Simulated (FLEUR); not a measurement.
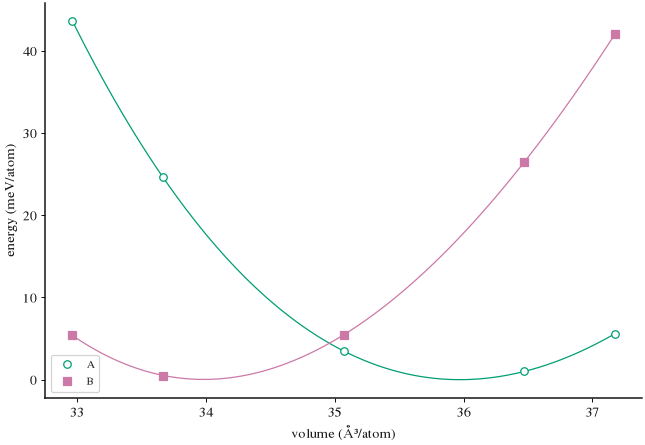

The picture above shows the energy against volume, with one curve for each functional, for Bi (space group R-3m). The labels are replaced by letters. In alphabetical order the cases are: LDA; r2SCAN.

Calculation (FLEUR MaX-R8.1 (later development tree)): all-electron LAPW DFT, no spin polarisation; energies at scaled volumes of the given cell, shape and fractions fixed, counted from the fit's minimum, third-order Birch-Murnaghan fit. All runs: no spin polarisation.

- k mesh: 7×7×7
- occupations: Fermi–Dirac
- smearing width: 0.05 eV
- potentials: all electron

> Which letter stands for which functional?

A: r2SCAN; B: LDA.

Caveats: spin-orbit coupling left out, heavy elements; the atomic fractions, and in a volume scan the shape, are frozen while scaling, which makes layered, chain and framework solids too stiff.
